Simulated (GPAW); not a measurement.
# NiO (Fm-3m) in GPAW: notebook, part 3 of 3

GPAW 26.7.0. The steps go on from the part before.

### Step 4. Band structure, vdW-DF2, collinear spin, ferromagnetic start

run.py

```python
from ase import Atoms
from ase.dft.bandgap import bandgap
from ase.io import write
from gpaw import GPAW, PW

atoms = Atoms(['Ni', 'O'],
              cell=[[0.0, 2.0859016414, 2.0859016414],
                    [2.0859016414, 0.0, 2.0859016414],
                    [2.0859016414, 2.0859016414, 0.0]],
              scaled_positions=[[0.0, 0.0, 0.0],
                                [0.5, 0.5, 0.5]],
              pbc=True)
atoms.set_initial_magnetic_moments([1.0, 0.0])

calc = GPAW(mode=PW(800),
            xc={'name': 'vdW-DF2', 'backend': 'libvdwxc'},
            kpts={'size': (8, 8, 8), 'gamma': True},
            occupations={'name': 'fermi-dirac', 'width': 0.05},
            nbands=22,
            convergence={'density': 1e-05, 'energy': 1e-05},
            maxiter=150,
            txt='gpaw.txt')
atoms.calc = calc
energy = atoms.get_potential_energy()
forces = atoms.get_forces()
calc.write('gs.gpw')
write('result.traj', atoms)
print(f'Energy: {energy:.6f} eV')
print('Forces (eV/A):')
print(forces.round(4))
print('Moments:', calc.get_magnetic_moments().round(3))
print('Fermi level:', round(calc.get_fermi_level(), 4), 'eV')
print(f'Gap: {bandgap(calc)[0]:.4f} eV, direct: {bandgap(calc, direct=True)[0]:.4f} eV')

path = atoms.cell.bandpath('GXWKGLUWLK,UX', npoints=100, eps=1e-4)
bs_calc = calc.fixed_density(kpts=path, symmetry='off', nbands=31,
                             convergence={'bands': 'CBM+6.0', 'eigenstates': 1e-6}, txt='bands.txt')
bs = bs_calc.band_structure()
bs.write('bs.json')
print(f'Gap on the path: {bandgap(bs_calc)[0]:.4f} eV')
```

Potentials or basis: GPAW PAW data sets (gpaw-data 1.2.1), pw.

Run with:

```bash
> OMP_NUM_THREADS=1 python run.py
```

gpaw.txt:

```text
__  _  _
 | _ |_)|_||  |
 |__||  | ||/\| - 26.7.0

Input parameters:
  mode=PW(ecut=800.0),
  convergence={'density': 1e-05, 'energy': 1e-05},
  kpts=MonkhorstPack(size=(8, 8, 8), gamma=True),
  maxiter=150,
  nbands=22,
  occupations=Occupations(name='fermi-dirac', width=0.05),
  xc=XC(name='vdW-DF2', backend='libvdwxc')

Diagonalizing LCAO Hamiltonian
Converting LCAO to pw mode

              O

       Ni

Atoms  # Å, Bohr magnetons
|   | symbol |        x |        y |        z |    initial magnetic moments |
|---|--------|----------|----------|----------|-----------------------------|
| 0 |     Ni | 0.000000 | 0.000000 | 0.000000 | ( 0.0000,  0.0000,  1.0000) |
| 1 |      O | 2.085902 | 2.085902 | 2.085902 | ( 0.0000,  0.0000,  0.0000) |

Unit cell  # Å
| periodic |        x |        y |        z |  lengths |    angles |
|----------|----------|----------|----------|----------|-----------|
|      yes | 0.000000 | 2.085902 | 2.085902 | 2.949910 | 60.000000 |
|      yes | 2.085902 | 0.000000 | 2.085902 | 2.949910 | 60.000000 |
|      yes | 2.085902 | 2.085902 | 0.000000 | 2.949910 | 60.000000 |

Number of symmetries: 48
Symmetry operations  # r_c * U_cc + t_c -> r_c
|    | kind |            matrix            |
|----|------|------------------------------|
|  0 |  σ   |  1, 0, 0,  1, 0,-1,  1,-1, 0 |
|  1 |  C2  |  1, 0, 0,  1,-1, 0,  1, 0,-1 |
|  2 |  E   |  1, 0, 0,  0, 1, 0,  0, 0, 1 |
|  3 |  σ   |  1, 0, 0,  0, 0, 1,  0, 1, 0 |
|  4 |  C4  |  1, 0,-1,  1, 0, 0,  1,-1, 0 |
|  5 |  S6  |  1, 0,-1,  1,-1, 0,  1, 0, 0 |
|  6 |  σ   |  1, 0,-1,  0, 1,-1,  0, 0,-1 |
|  7 |  C3  |  1, 0,-1,  0, 0,-1,  0, 1,-1 |
|  8 |  S6  |  1,-1, 0,  1, 0, 0,  1, 0,-1 |
|  9 |  C4  |  1,-1, 0,  1, 0,-1,  1, 0, 0 |
| 10 |  C3  |  1,-1, 0,  0,-1, 1,  0,-1, 0 |
| 11 |  σ   |  1,-1, 0,  0,-1, 0,  0,-1, 1 |
| 12 |  σ   |  0, 1, 0,  1, 0, 0,  0, 0, 1 |
| 13 |  C4  |  0, 1, 0,  0, 1,-1, -1, 1, 0 |
| 14 |  C3  |  0, 1, 0,  0, 0, 1,  1, 0, 0 |
| 15 |  S6  |  0, 1, 0, -1, 1, 0,  0, 1,-1 |
| 16 |  C2  |  0, 1,-1,  1, 0,-1,  0, 0,-1 |
| 17 |  σ   |  0, 1,-1,  0, 1, 0, -1, 1, 0 |
| 18 |  S4  |  0, 1,-1,  0, 0,-1,  1, 0,-1 |
| 19 |  C4  |  0, 1,-1, -1, 1, 0,  0, 1, 0 |
| 20 |  C3  |  0, 0, 1,  1, 0, 0,  0, 1, 0 |
| 21 |  σ   |  0, 0, 1,  0, 1, 0,  1, 0, 0 |
| 22 |  S6  |  0, 0, 1,  0,-1, 1, -1, 0, 1 |
| 23 |  C4  |  0, 0, 1, -1, 0, 1,  0,-1, 1 |
| 24 |  S4  |  0, 0,-1,  1, 0,-1,  0, 1,-1 |
| 25 |  C3  |  0, 0,-1,  0, 1,-1,  1, 0,-1 |
| 26 |  C2  |  0, 0,-1,  0,-1, 0, -1, 0, 0 |
| 27 |  S6  |  0, 0,-1, -1, 0, 0,  0,-1, 0 |
| 28 |  S4  |  0,-1, 1,  1,-1, 0,  0,-1, 0 |
| 29 |  C4  |  0,-1, 1,  0, 0, 1, -1, 0, 1 |
| 30 |  C2  |  0,-1, 1,  0,-1, 0,  1,-1, 0 |
| 31 |  σ   |  0,-1, 1, -1, 0, 1,  0, 0, 1 |
| 32 |  C3  |  0,-1, 0,  1,-1, 0,  0,-1, 1 |
| 33 |  S6  |  0,-1, 0,  0, 0,-1, -1, 0, 0 |
| 34 |  S4  |  0,-1, 0,  0,-1, 1,  1,-1, 0 |
| 35 |  C2  |  0,-1, 0, -1, 0, 0,  0, 0,-1 |
| 36 |  C2  | -1, 1, 0,  0, 1, 0,  0, 1,-1 |
| 37 |  S6  | -1, 1, 0,  0, 1,-1,  0, 1, 0 |
| 38 |  S4  | -1, 1, 0, -1, 0, 1, -1, 0, 0 |
| 39 |  C3  | -1, 1, 0, -1, 0, 0, -1, 0, 1 |
| 40 |  S6  | -1, 0, 1,  0, 0, 1,  0,-1, 1 |
| 41 |  C2  | -1, 0, 1,  0,-1, 1,  0, 0, 1 |
| 42 |  C3  | -1, 0, 1, -1, 1, 0, -1, 0, 0 |
| 43 |  S4  | -1, 0, 1, -1, 0, 0, -1, 1, 0 |
| 44 |  C2  | -1, 0, 0,  0, 0,-1,  0,-1, 0 |
| 45 |  i   | -1, 0, 0,  0,-1, 0,  0, 0,-1 |
| 46 |  σ   | -1, 0, 0, -1, 1, 0, -1, 0, 1 |
| 47 |  C2  | -1, 0, 0, -1, 0, 1, -1, 1, 0 |

BZ-sampling:
  Number of BZ points: 512
  Number of IBZ points: 29

  Monkhorst-Pack size: [8, 8, 8]
  Monkhorst-Pack shift: [0.0625, 0.0625, 0.0625]

K-points  # in reciprocal-cell coordinates
|     |                                coordinates |     weight |
|-----|--------------------------------------------|------------|
|   0 | (  0.00000000,   0.00000000,   0.00000000) | 0.00195312 |
|   1 | (  0.12500000,   0.12500000,   0.00000000) | 0.01171875 |
|   2 | (  0.12500000,   0.12500000,   0.12500000) | 0.01562500 |
|   3 | (  0.25000000,   0.12500000,   0.12500000) | 0.02343750 |
|   4 | (  0.25000000,   0.25000000,   0.00000000) | 0.01171875 |
|   5 | (  0.25000000,   0.25000000,   0.12500000) | 0.04687500 |
|   6 | (  0.25000000,   0.25000000,   0.25000000) | 0.01562500 |
|   7 | (  0.37500000,   0.25000000,  -0.37500000) | 0.04687500 |
|   8 | (  0.37500000,   0.25000000,   0.12500000) | 0.04687500 |
|   9 | (  0.37500000,   0.25000000,   0.25000000) | 0.04687500 |
| ... |                                            |            |
|  28 | (  0.50000000,   0.50000000,   0.50000000) | 0.00781250 |

Plane wave coefficients: 950
Cutoff: 800.0 eV

Spin-components: 2 (collinear spins)
Bands:           22
Projectors:      11
Spin-degeneracy: 1
Datatype:        complex128

Parallelization:
  kpt:    1
  domain: 1
  band:   1

Density:
  Valence electrons: 22.0
  Components: 2
  Grid points: [20 20 20]
  Charge: 0.0  # |e|

Potential:
  Grid points: [20 20 20]

species:
  Ni:
    name:    Nickel
    Z:       28.0
    valence: 16
    core:    12
    charge:  0.0  # [|e|]
    compensation charges:
      type: gauss
      rc: 0.36  # [Å]
      lmax: 2
    cutoffs:
      filter: 2.14  # [Å]
      core: 1.98  # [Å]
    projectors
    | kind |    occ | energy [eV] | rcut [Å] |
    |------|--------|-------------|----------|
    |   4s |  2.000 |      -5.642 |    1.164 |
    |   3p |  6.000 |     -71.394 |    1.207 |
    |   4p |  0.000 |      -1.226 |    1.207 |
    |   3d |  8.000 |      -8.875 |    1.138 |
    |    s |        |      21.570 |    1.164 |
    |    d |        |      18.337 |    1.138 |

    Using partial waves for Ni as LCAO basis

  O:
    name:    Oxygen
    Z:       8.0
    valence: 6
    core:    2
    charge:  0.0  # [|e|]
    compensation charges:
      type: gauss
      rc: 0.21  # [Å]
      lmax: 2
    cutoffs:
      filter: 1.17  # [Å]
      core: 0.83  # [Å]
    projectors
    | kind |    occ | energy [eV] | rcut [Å] |
    |------|--------|-------------|----------|
    |   2s |  2.000 |     -23.961 |    0.688 |
    |   2p |  4.000 |      -9.029 |    0.598 |
    |    s |        |       3.251 |    0.688 |
    |    p |        |      18.182 |    0.598 |
    |    d |        |       0.000 |    0.619 |

    Using partial waves for O as LCAO basis

Reference energy: -43408.850748  # eV

eigensolver:
  PPCG
  Converge bands: occupied
  niter=2

density mixing:
  MSR1-Mixer
  Pratt-step length: 0.05
  Maximum mixing coefficient: 0.75
  Old densities: 10
  SVD Regularization: 0.005
  Good broyden scale: 1.0
  Trust region scale: 1.0
  Backstep threshold: 4.0
  History deletion threshold: 6.0
  Fourier metric: weight=20.0, sigma=0.015

occupation numbers:
  Fermi-Dirac:
    width: 0.0500  # eV

poisson solver:
  ecut: 6400.0  # eV

xc functional:
  name: vdW-DF2 with libvdwxc
  Mode: serial
  Semilocal: GGA_X_RPW86+LDA_C_PW with 2 nearest neighbor stencil
  Local blocksize: 40 x 40 x 40
  PAW datasets: PBE

convergence criteria:
- Maximum integral of absolute [dens]ity change: 1e-05 electrons / valence electron
- Maximum [total energy] change in last 3 cyles: 1e-05 eV / valence electron
- Maximum integral of absolute [eigenst]ate change: 4e-08 eV^2 / valence electron
maximum number of iterations: 150

SCF iterations
|iter     | |      energy | eigst |  dens |  magmom |
|---------|-|-------------|-------|-------|---------|
|iter:   1| |  -84.423121 | +0.11 |       |  +1.0004|
|iter:   2| |  -84.210716 | -2.27 | -1.05 |  +0.9927|
|iter:   3| |  -83.739934 | -1.95 | -1.09 |  +0.8636|
|iter:   4| |  -83.752207 | -2.59 | -1.62 |  +0.8413|
|iter:   5| |  -83.729137 | -3.60 | -1.71 |  +0.8261|
|iter:   6| |  -83.741745 | -3.39 | -2.11 |  +0.8322|
|iter:   7| |  -83.743796 | -5.48 | -2.33 |  +0.8639|
|iter:   8| |  -83.601481 | -1.94 | -2.32 |  +2.6451|
|iter:   9| |  -83.758295 | -2.11 | -1.47 |  +1.0887|
|iter:  10| |  -83.786519 | -3.05 | -2.49 |  +1.6955|
|iter:  11| |  -83.765857 | -3.14 | -2.23 |  +2.0720|
[... 6 lines left out ...]
|iter:  18| |  -83.776173 | -4.31 | -2.41 |  +1.5214|
|iter:  19| |  -83.777986 | -5.41 | -2.38 |  +1.5521|
|iter:  20| |  -83.776333 | -5.65 | -2.36 |  +1.5254|
|iter:  21| |  -83.777134 | -6.17 | -2.36 |  +1.5395|
|iter:  22| |  -83.784308 | -3.86 | -2.37 |  +1.6924|
|iter:  23| |  -83.784314 | -6.04 | -2.70 |  +1.6931|
|iter:  24| |  -83.786750 | -4.46 | -2.71 |  +1.7958|
|iter:  25| |  -83.786336 | -5.45 | -3.29 |  +1.7641|
|iter:  26| |  -83.786523 | -6.29 | -3.29 |  +1.7755|
|iter:  27| |  -83.786666 | -6.32 | -3.75 |  +1.7861|
|iter:  28| |  -83.786601c| -6.97 | -3.89 |  +1.7806|
|iter:  29| |  -83.786626c| -7.91c| -4.32 |  +1.7824|
|iter:  30| |  -83.786622c| -8.05c| -5.05c|  +1.7821|

Converged in 30 steps
Energy contributions relative to reference atoms: (reference = -43408.850748)

Energy contributions:
  Kinetic:          39.640699
  Coulomb:         -33.513972
  Zero:              0.189721
  External:          0.000000
  Xc:              -90.098717
  Entropy:          -0.008705
  Spinorbit:         0.000000
  ----------------------------
  Free energy:     -83.790974
  Extrapolated:    -83.786622

dipole moment: (-8.335178, -8.335178, -8.335178)  # |e|*Ang

Total magnetic moment: (0.000000, 0.000000, 1.782132)

Local magnetic moments
|        x |        y |        z |
|----------|----------|----------|
| 0.000000 | 0.000000 | 1.476040 |  # Ni   0
| 0.000000 | 0.000000 | 0.214647 |  # O    1

Fermi level: 8.204
Eigenvalues  # (at kpt = [0.000, 0.000, 0.000])
| band index |      eig [eV] | occ [0-1] |      eig [eV] | occ [0-1] |
|------------|---------------|-----------|---------------|-----------|
|          0 |       -56.850 |     1.000 |       -55.087 |     1.000 |
|        ... |               |           |               |           |
|          4 |         5.025 |     1.000 |         5.534 |     1.000 |
|          5 |         5.025 |     1.000 |         5.534 |     1.000 |
|          6 |         5.064 |     1.000 |         5.534 |     1.000 |
|          7 |         5.064 |     1.000 |         6.085 |     1.000 |
|          8 |         5.064 |     1.000 |         6.085 |     1.000 |
|          9 |         5.402 |     1.000 |         6.085 |     1.000 |
[... 8 lines left out ...]
|         18 |        29.855 |     0.000 |        30.335 |     0.000 |
|         19 |        29.855 |     0.000 |        30.335 |     0.000 |
|        ... |               |           |               |           |
|         21 |        34.213 |     0.000 |        34.926 |     0.000 |

No gap
No difference between direct/indirect transitions

Forces  # eV/Ang
|        x |        y |       z |
|----------|----------|---------|
|  0.00000 | -0.00000 | 0.00000 |  # Ni   0
| -0.00000 |  0.00000 | 0.00000 |  # O    1

# Writing to gs.gpw (mode='')
```

Run time: 78 s. Hardware: 1 thread of Intel Xeon Platinum 8488C (Sapphire Rapids), shared host; peak memory 0.32 GiB.

What came out:

```
Free energy             : -83.7910 eV
Band gap along the path : none (metal or under the smearing width)
Net moment              : 1.78 μB per cell
Site moments            : Ni +1.48; O +0.21 μB
```

Levels at the corners of the path, in eV from the Fermi level:
Spin up:
| point | band 9 | band 10 | band 11 | band 12 | band 13 |
| --- | --- | --- | --- | --- | --- |
| Γ | -3.14 | -2.80 | -2.80 | -2.80 | 1.70 |
| X | -2.84 | -2.26 | -1.80 | -1.80 | 5.95 |
| W | -2.05 | -2.05 | -1.80 | -1.27 | 8.23 |
| K | -1.92 | -1.90 | -1.68 | -1.19 | 7.60 |
| Γ | -3.14 | -2.80 | -2.80 | -2.80 | 1.70 |
| L | -2.10 | -1.57 | 0.27 | 0.27 | 5.97 |
| U | -1.92 | -1.90 | -1.68 | -1.19 | 7.60 |
| W | -2.05 | -2.05 | -1.80 | -1.27 | 8.23 |
| L | -2.10 | -1.57 | 0.27 | 0.27 | 5.97 |
| K | -1.92 | -1.90 | -1.68 | -1.19 | 7.60 |
| U | -1.92 | -1.90 | -1.68 | -1.19 | 7.60 |
| X | -2.84 | -2.26 | -1.80 | -1.80 | 5.95 |
Spin down:
```tsv
point	band 7	band 8	band 9	band 10	band 11	band 12	band 13
Γ	-2.67	-2.12	-2.12	-2.12	-0.61	-0.61	2.05
X	-3.97	-3.02	-1.04	-1.04	-0.18	0.40	6.38
W	-5.28	-1.35	-1.35	-1.04	0.26	1.00	8.75
K	-4.53	-1.89	-1.18	-0.94	0.52	1.02	8.03
Γ	-2.67	-2.12	-2.12	-2.12	-0.61	-0.61	2.05
L	-4.94	-1.22	-1.22	-0.84	2.25	2.25	6.16
U	-4.53	-1.89	-1.18	-0.94	0.52	1.02	8.03
W	-5.28	-1.35	-1.35	-1.04	0.26	1.00	8.75
L	-4.94	-1.22	-1.22	-0.84	2.25	2.25	6.16
K	-4.53	-1.89	-1.18	-0.94	0.52	1.02	8.03
U	-4.53	-1.89	-1.18	-0.94	0.52	1.02	8.03
X	-3.97	-3.02	-1.04	-1.04	-0.18	0.40	6.38
```

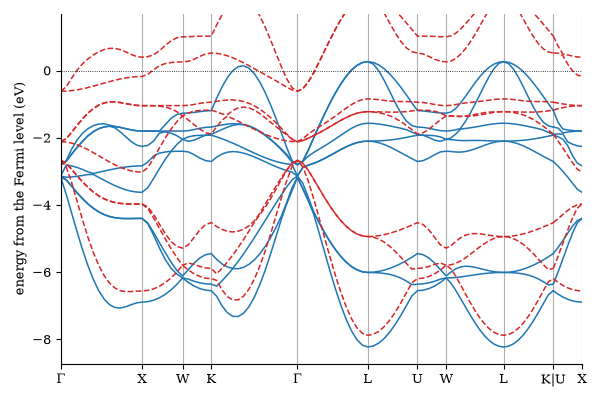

Bands along the path; spin up solid blue, spin down dashed red. Deeper bands lie below the picture.

Caveat: the PAW data sets were made with another functional, which shifts forces and pressure a little; a cell with one magnetic atom can't hold antiferromagnetic order, which such compounds often take; semilocal functionals often make such compounds metallic where correlation or magnetic order opens a gap, which also shifts bond lengths.

### Step 5. Band structure, PBE, collinear spin, ferromagnetic start

run.py: that of step 4 with these lines changed.

```diff
@@ -3,3 +3,3 @@
 from ase.io import write
-from gpaw import GPAW, PW
+from gpaw import GPAW
 
@@ -14,7 +14,8 @@
 
-calc = GPAW(mode=PW(800),
-            xc={'name': 'vdW-DF2', 'backend': 'libvdwxc'},
+calc = GPAW(mode='lcao',
+            h=0.2,
+            basis='dzp',
+            xc='PBE',
             kpts={'size': (8, 8, 8), 'gamma': True},
             occupations={'name': 'fermi-dirac', 'width': 0.05},
-            nbands=22,
             convergence={'density': 1e-05, 'energy': 1e-05},
@@ -34,5 +35,4 @@
 
-path = atoms.cell.bandpath('GXWKGLUWLK,UX', npoints=100, eps=1e-4)
-bs_calc = calc.fixed_density(kpts=path, symmetry='off', nbands=31,
-                             convergence={'bands': 'CBM+6.0', 'eigenstates': 1e-6}, txt='bands.txt')
+path = atoms.cell.bandpath('GXWKGLUWLK,UX', npoints=60, eps=1e-4)
+bs_calc = calc.fixed_density(kpts=path, symmetry='off', txt='bands.txt')
 bs = bs_calc.band_structure()
```

Potentials or basis: GPAW PAW data sets (gpaw-data 1.2.1), lcao:dzp.

Run with:

```bash
> OMP_NUM_THREADS=1 python run.py
```

It took 9.4 min on 1 thread of Intel Xeon Platinum 8488C (Sapphire Rapids), shared host; peak memory 0.22 GiB.

Results (log left out):

```
Free energy             : -11.9056 eV
Band gap along the path : none (metal or under the smearing width)
Net moment              : 1.78 μB per cell
Site moments            : Ni +1.47; O +0.21 μB
```

Levels at the corners of the path, in eV from the Fermi level:
Spin up:
```
point  band 8  band 9  band 10  band 11  band 12  band 13
    Γ   -3.20   -3.16    -2.72    -2.72    -2.72     1.27
    X   -3.59   -2.85    -2.28    -1.68    -1.68     5.86
    W   -2.42   -1.96    -1.96    -1.68    -1.30     8.31
    K   -2.67   -1.90    -1.80    -1.57    -1.22     7.58
    Γ   -3.20   -3.16    -2.72    -2.72    -2.72     1.27
    L   -2.00   -2.00    -1.45     0.28     0.28     5.34
    U   -2.67   -1.90    -1.80    -1.57    -1.22     7.58
    W   -2.42   -1.96    -1.96    -1.68    -1.30     8.31
    L   -2.00   -2.00    -1.45     0.28     0.28     5.34
    K   -2.67   -1.90    -1.80    -1.57    -1.22     7.58
    U   -2.67   -1.90    -1.80    -1.57    -1.22     7.58
    X   -3.59   -2.85    -2.28    -1.68    -1.68     5.86
```
Spin down:
| point | band 6 | band 7 | band 8 | band 9 | band 10 | band 11 | band 12 | band 13 |
| --- | --- | --- | --- | --- | --- | --- | --- | --- |
| Γ | -2.70 | -2.66 | -1.89 | -1.89 | -1.89 | -0.63 | -0.63 | 1.66 |
| X | -4.07 | -4.05 | -2.86 | -0.75 | -0.75 | -0.18 | 0.39 | 6.32 |
| W | -6.00 | -5.34 | -1.12 | -1.11 | -0.75 | 0.25 | 1.01 | 8.87 |
| K | -6.03 | -4.58 | -1.69 | -0.88 | -0.66 | 0.52 | 1.03 | 8.03 |
| Γ | -2.70 | -2.66 | -1.89 | -1.89 | -1.89 | -0.63 | -0.63 | 1.66 |
| L | -4.95 | -4.95 | -0.96 | -0.96 | -0.57 | 2.31 | 2.31 | 5.53 |
| U | -6.03 | -4.58 | -1.69 | -0.88 | -0.66 | 0.52 | 1.03 | 8.03 |
| W | -6.00 | -5.34 | -1.12 | -1.11 | -0.75 | 0.25 | 1.01 | 8.87 |
| L | -4.95 | -4.95 | -0.96 | -0.96 | -0.57 | 2.31 | 2.31 | 5.53 |
| K | -6.03 | -4.58 | -1.69 | -0.88 | -0.66 | 0.52 | 1.03 | 8.03 |
| U | -6.03 | -4.58 | -1.69 | -0.88 | -0.66 | 0.52 | 1.03 | 8.03 |
| X | -4.07 | -4.05 | -2.86 | -0.75 | -0.75 | -0.18 | 0.39 | 6.32 |

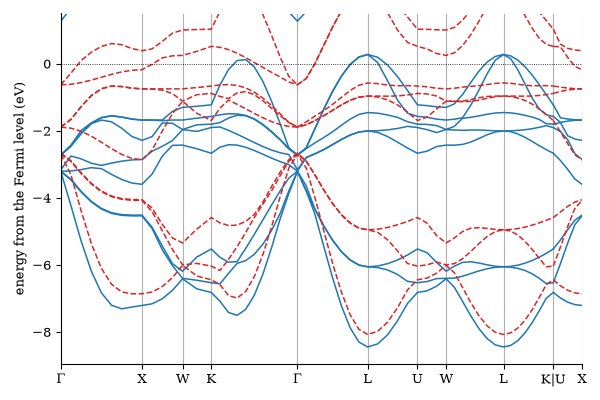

Bands along the path; spin up solid blue, spin down dashed red. Deeper bands lie below the picture.

Caveat: the real-space grid adds noise to forces; the basis of atomic orbitals isn't converged, which shifts pressures, moduli and gaps; a cell with one magnetic atom can't hold antiferromagnetic order, which such compounds often take; semilocal functionals often make such compounds metallic where correlation or magnetic order opens a gap, which also shifts bond lengths.

### Step 6. Overview

| task | level | potentials or basis | cutoff (eV) | band path | band points | grid spacing | moment (μB) |
| --- | --- | --- | --- | --- | --- | --- | --- |
| equation of state | PBEsol+D3 | PAW data sets generated in the run's folder for this functional, pw | 800 | - | - | - | - |
| equation of state | PBE+D3 | GPAW PAW data sets (gpaw-data 1.2.1), pw | 800 | - | - | - | - |
| band structure | vdW-DF2 | GPAW PAW data sets (gpaw-data 1.2.1), pw | 800 | GXWKGLUWLK,UX | 100 | - | 1.78 |
| band structure | PBE | GPAW PAW data sets (gpaw-data 1.2.1), lcao:dzp | - | GXWKGLUWLK,UX | 60 | 0.2 Å | 1.78 |

Alike in all rows: spin collinear, ferromagnetic start; cell as given; k mesh 8 × 8 × 8; smearing fermi-dirac 0.05 eV.

Caveats: a cell with one magnetic atom can't hold antiferromagnetic order, which such compounds often take (some runs); semilocal functionals often make such compounds metallic where correlation or magnetic order opens a gap, which also shifts bond lengths (some runs); the energies scatter about the fit (some runs); the PAW data sets were made with another functional, which shifts forces and pressure a little (some runs); the real-space grid adds noise to forces (some runs).

Total energies depend on the potentials used, so only differences within one code and one set of settings carry meaning.

### Step 7. How close it comes

Step 4. Against the measured gap of NiO, 4.3 eV (quoted in “Local correlations, non-local screening, multiplets, and band formation in NiO”, 2012, arxiv:1210.6675), the calculated 0.00 eV is off by -4.30 eV. The value is that of vdW-DF2, without temperature or zero-point motion. The run's magnetic order (collinear spin, ferromagnetic start) needn't be the measured crystal's.

Step 5. A measured gap of NiO is 4.3 eV (quoted in “Local correlations, non-local screening, multiplets, and band formation in NiO”, 2012, arxiv:1210.6675); the calculated 0.00 eV misses it by -4.30 eV. The value is that of PBE in an atomic basis (GPAW PAW data sets (gpaw-data 1.2.1), lcao:dzp), whose error adds to the functional's,, without temperature or zero-point motion. Semilocal functionals fall short of measured gaps as a rule. The run's magnetic order (collinear spin, ferromagnetic start) needn't be the measured crystal's.
